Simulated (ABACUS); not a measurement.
# Run report: ZrO₂, band-structure run (part 1 of 2)

ZrO₂ (3 atoms in the cell), computed with Kohn-Sham DFT of a periodic cell, HLE16, PseudoDojo NC SR 0.4.1 PBE standard, no spin polarisation (ABACUS 3.10.1).

The structure derives from a Materials Project entry.

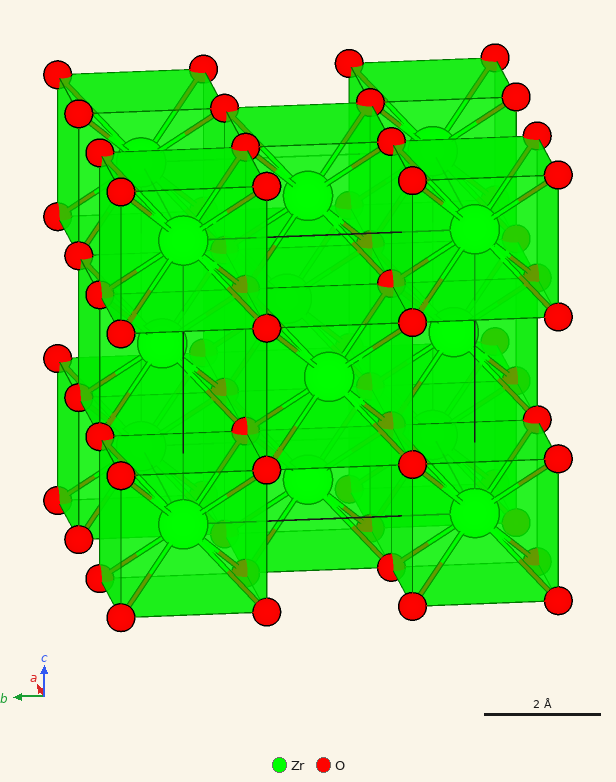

**Figure 1.** The structure as given in the input (polyhedral view of the cell 4 times as large as that of the calculation, set on its symmetry axes, seen at an oblique angle; polyhedra are completed across the faces of the cell).

**Input file**
```
INPUT_PARAMETERS
suffix              ZrO2
calculation         scf
basis_type          pw
pseudo_dir          ./
latname             fcc
symmetry            1
dft_functional      GGA_XC_HLE16
ecutwfc             84
pseudo_rcut         10
nspin               1
nbands              22
ks_solver           dav
smearing_method     fd
smearing_sigma      0.00367493
scf_thr             1e-08
scf_nmax            100
mixing_type         broyden
mixing_beta         0.7
cal_force           1
cal_stress          1
out_chg             1
kpar                4
```

**File STRU**
```
ATOMIC_SPECIES
Zr 91.2240 Zr.upf
O 15.9990 O.upf

LATTICE_CONSTANT
9.6189807624

ATOMIC_POSITIONS
Direct

Zr
0.0
1
0.0000000000 0.0000000000 0.0000000000 1 1 1

O
0.0
2
0.2500000000 0.2500000000 0.2500000000 1 1 1
0.7500000000 0.7500000000 0.7500000000 1 1 1
```

**File KPT**
```
K_POINTS
0
Gamma
7 7 7 0 0 0
```

Run on 4 threads of Intel Xeon (Granite Rapids), 16 GiB of memory available, shared host.

Run as:
```bash
OMP_NUM_THREADS=1 mpirun -np 4 abacus > log
```

**What the program printed**
```
ABACUS v3.10.1

               Atomic-orbital Based Ab-initio Computation at UStc

 ------------------------------------------------------------------------------------

 READING GENERAL INFORMATION
                           global_out_dir = OUT.ZrO2/
                           global_in_card = INPUT
                               pseudo_dir = ./
                              orbital_dir =
                                    DSIZE = 4
                                    GSIZE = 1

 READING UNITCELL INFORMATION
                                    ntype = 2
                  lattice constant (Bohr) = 9.61898
              lattice constant (Angstrom) = 5.09014

 READING ATOM TYPE 1
                               atom label = Zr
                      L=0, number of zeta = 1
                      L=1, number of zeta = 1
                      L=2, number of zeta = 1
             number of atom for this type = 1

 READING ATOM TYPE 2
                               atom label = O
                      L=0, number of zeta = 1
                      L=1, number of zeta = 1
                      L=2, number of zeta = 1
             number of atom for this type = 2

                        TOTAL ATOM NUMBER = 3
DIRECT COORDINATES
    atom                   x                   y                   z     mag                  vx                  vy                  vz
taud_Zr1            0.0000000000        0.0000000000        0.0000000000  0.0000        0.0000000000        0.0000000000        0.0000000000
taud_O1            0.2500000000        0.2500000000        0.2500000000  0.0000        0.0000000000        0.0000000000        0.0000000000
taud_O2            0.7500000000        0.7500000000        0.7500000000  0.0000        0.0000000000        0.0000000000        0.0000000000

                          Volume (Bohr^3) = 222.499
                             Volume (A^3) = 32.9708

 Lattice vectors: (Cartesian coordinate: in unit of a_0)
                 -0.5                  +0                +0.5
                   +0                +0.5                +0.5
                 -0.5                +0.5                  +0
 Reciprocal vectors: (Cartesian coordinate: in unit of 2 pi/a_0)
                   -1                  -1                  +1
                   +1                  +1                  +1
                   -1                  +1                  -1
 The esolver type has been set to : ksdft_pw

                PAO radial cut off (Bohr) = 10

 Read in pseudopotential file is Zr.upf
                     pseudopotential type = NC
          exchange-correlation functional = PBE
                 nonlocal core correction = 1
                        valence electrons = 12
                                     lmax = 2
                           number of zeta = 4
                     number of projectors = 6
                           L of projector = 0
                           L of projector = 0
                           L of projector = 1
                           L of projector = 1
                           L of projector = 2
                           L of projector = 2
 XC functional updated to : GGA_XC_HLE16
          exchange-correlation functional = GGA_XC_HLE16
                PAO radial cut off (Bohr) = 10

 Read in pseudopotential file is O.upf
                     pseudopotential type = NC
          exchange-correlation functional = PBE
                 nonlocal core correction = 1
                        valence electrons = 6
                                     lmax = 2
                           number of zeta = 2
                     number of projectors = 5
                           L of projector = 0
                           L of projector = 0
                           L of projector = 1
                           L of projector = 1
                           L of projector = 2
 XC functional updated to : GGA_XC_HLE16
          exchange-correlation functional = GGA_XC_HLE16
     initial pseudo atomic orbital number = 18

 SETUP THE ELECTRONS NUMBER
            electron number of element Zr = 12
      total electron number of element Zr = 12
             electron number of element O = 6
       total electron number of element O = 12
            AUTOSET number of electrons:  = 24
                           occupied bands = 12
                                   NBANDS = 22
                                   NLOCAL = 27

%%%%%%%%%%%%%%%%%%%%%%%%%%%%%%%%%%%%%%%%%%%%%%%%%%%%%%%%%%%%%%%%%%%%%%%%%%%%%%%%%%%%%%%%%%%%%%%%%%%%%%%%%%
 Warning: the number of valence electrons in pseudopotential > 4 for Zr: [Kr] 4d2 5s2
 Pseudopotentials with additional electrons can yield (more) accurate outcomes, but may be less efficient.
 If you're confident that your chosen pseudopotential is appropriate, you can safely ignore this warning.
%%%%%%%%%%%%%%%%%%%%%%%%%%%%%%%%%%%%%%%%%%%%%%%%%%%%%%%%%%%%%%%%%%%%%%%%%%%%%%%%%%%%%%%%%%%%%%%%%%%%%%%%%%

 SETUP THE PLANE WAVE BASIS
 energy cutoff for charge/potential (unit:Ry) = 336
            fft grid for charge/potential = [ 40, 40, 40 ]
                        fft grid division = [ 1, 1, 1 ]
        big fft grid for charge/potential = [ 40, 40, 40 ]
                                     nbxx = 64000
                                     nrxx = 64000

 SETUP PLANE WAVES FOR CHARGE/POTENTIAL
                    number of plane waves = 23169
                         number of sticks = 1069

 PARALLEL PW FOR CHARGE/POTENTIAL
     PROC   COLUMNS(POT)             PW
        1           1069          23169
 --------------- sum -------------------
        1           1069          23169
                            number of |g| = 265
                                  max |g| = 787
                                  min |g| = 0

----------- Double Check Mixing Parameters Begin ------------
mixing_type: broyden
mixing_beta: 0.7
mixing_gg0: 1
mixing_gg0_min: 0.1
mixing_ndim: 8
----------- Double Check Mixing Parameters End ------------

 LATTICE VECTORS: (CARTESIAN COORDINATE: IN UNIT OF A0)
                 -0.5                  +0                +0.5
                   +0                +0.5                +0.5
                 -0.5                +0.5                  +0
                       right hand lattice = 1
                                   NORM_A = 0.707107
                                   NORM_B = 0.707107
                                   NORM_C = 0.707107
                           ALPHA (DEGREE) = 60
                           BETA  (DEGREE) = 60
                           GAMMA (DEGREE) = 60

 The lattice vectors have been changed (STRU_SIMPLE.cif)

(for optimal symmetric configuration:)
                             BRAVAIS TYPE = 3
                     BRAVAIS LATTICE NAME = 03. Cubic F (face-centered)
                                    ibrav = 3
                                    IBRAV = 3
                                  BRAVAIS = FACE CENTERED CUBIC
                       LATTICE CONSTANT A = 1
Original cell was already a primitive cell.
                        ROTATION MATRICES = 48
              PURE POINT GROUP OPERATIONS = 48
                   SPACE GROUP OPERATIONS = 48
                              POINT GROUP = O_h
               POINT GROUP IN SPACE GROUP = O_h

 SETUP K-POINTS
                                    nspin = 1
                   Input type of k points = Monkhorst-Pack(Gamma)
                                   nkstot = 343
                       right hand lattice = 1
(for reciprocal lattice: )
                             BRAVAIS TYPE = 2
                     BRAVAIS LATTICE NAME = 02. Cubic I (body-centered)
                                    ibrav = 2
                       right hand lattice = 1
(for k-lattice: )
                             BRAVAIS TYPE = 2
                     BRAVAIS LATTICE NAME = 02. Cubic I (body-centered)
                                    ibrav = 2
                       right hand lattice = 1
                        ROTATION MATRICES = 48
                               nkstot_ibz = 20
K-POINTS REDUCTION ACCORDING TO SYMMETRY
     IBZ    DIRECT_X    DIRECT_Y    DIRECT_Z  WEIGHT  ibz2bz
       1  0.00000000  0.00000000  0.00000000  0.0029       0
       2  0.14285714  0.14285714  0.14285714  0.0233       1
       3  0.28571429  0.28571429  0.28571429  0.0233       2
       4  0.42857143  0.42857143  0.42857143  0.0233       3
       5  0.14285714  0.14285714  0.00000000  0.0175       8
       6  0.28571429  0.14285714  0.28571429  0.0700       9
       7  0.42857143  0.28571429  0.42857143  0.0700      10
       8 -0.42857143  0.42857143  0.42857143  0.0700      11
       9  0.42857143  0.28571429  0.28571429  0.0700      12
      10  0.28571429  0.14285714  0.14285714  0.0350      13
      11  0.28571429  0.28571429  0.00000000  0.0175      16
      12  0.42857143  0.42857143  0.14285714  0.0700      17
      13 -0.28571429  0.42857143  0.42857143  0.0700      18
      14 -0.42857143  0.28571429  0.28571429  0.0350      19
      15  0.42857143  0.42857143  0.00000000  0.0175      24
      16 -0.14285714  0.42857143  0.42857143  0.0350      25
      17  0.42857143  0.28571429  0.14285714  0.0700      66
      18 -0.42857143  0.42857143  0.28571429  0.1399      67
      19 -0.42857143  0.42857143  0.14285714  0.0700      74
      20 -0.28571429  0.42857143  0.28571429  0.0700      75

                               nkstot now = 20
[... K-POINTS DIRECT COORDINATES: 20 rows ...]

           k-point number in this process = 5
       minimum distributed K point number = 5
[... stars of the k points ...]

[... K-POINTS CARTESIAN COORDINATES: 5 rows ...]

[... K-POINTS DIRECT COORDINATES: 5 rows ...]

 SETUP PLANE WAVES FOR WAVE FUNCTIONS
     energy cutoff for wavefunc (unit:Ry) = 84
              fft grid for wave functions = [ 40, 40, 40 ]
                    number of plane waves = 3383
                         number of sticks = 301

 PARALLEL PW FOR WAVE FUNCTIONS
     PROC   COLUMNS(POT)             PW
        1            301           3383
 --------------- sum -------------------
        1            301           3383

 SETUP NONLOCAL PSEUDOPOTENTIALS IN PLANE WAVE BASIS
 Zr non-local projectors:
 projector 1 L=0
 projector 2 L=0
 projector 3 L=1
 projector 4 L=1
 projector 5 L=2
 projector 6 L=2
 O non-local projectors:
 projector 1 L=0
 projector 2 L=0
 projector 3 L=1
 projector 4 L=1
 projector 5 L=2
      TOTAL NUMBER OF NONLOCAL PROJECTORS = 44

 Init Non-Local PseudoPotential table :
 Init Non-Local-Pseudopotential done.

                                     npwx = 2893

 Make real space PAO into reciprocal space.
       max mesh points in Pseudopotential = 1001
     dq(describe PAO in reciprocal space) = 0.01
                                    max q = 1104

 number of pseudo atomic orbitals for Zr is 4
WARNING: norm of atomic wavefunction # 3 of atomic type Zr is 0.999918, renormalized
WARNING: norm of atomic wavefunction # 4 of atomic type Zr is 0.999492, renormalized

 number of pseudo atomic orbitals for O is 2

 -------------------------------------------
 SELF-CONSISTENT
 -------------------------------------------
                                 init_chg = atomic

 PW ALGORITHM --------------- ION=   1  ELEC=   1--------------------------------

 Density error is 2.11453937882
                          Error Threshold = 0.01
----------------------------------------------------------
     Energy           Rydberg                 eV
----------------------------------------------------------
 E_KohnSham     -175.4944462451      -2387.7244362876
 E_Harris       -170.7179884017      -2322.7373933604
 E_Fermi        0.3735729068         5.0827201513
----------------------------------------------------------

 PW ALGORITHM --------------- ION=   1  ELEC=   2--------------------------------

 Density error is 2.77289671801
                          Error Threshold = 0.00881058074507
----------------------------------------------------------
     Energy           Rydberg                 eV
----------------------------------------------------------
 E_KohnSham     -175.5998529530      -2389.1585681227
 E_Harris       -179.9730071436      -2448.6583833475
 E_Fermi        0.8383627140         11.4065099014
----------------------------------------------------------

 PW ALGORITHM --------------- ION=   1  ELEC=   3--------------------------------

 Density error is 0.128442653788
                          Error Threshold = 0.00881058074507
----------------------------------------------------------
     Energy           Rydberg                 eV
```
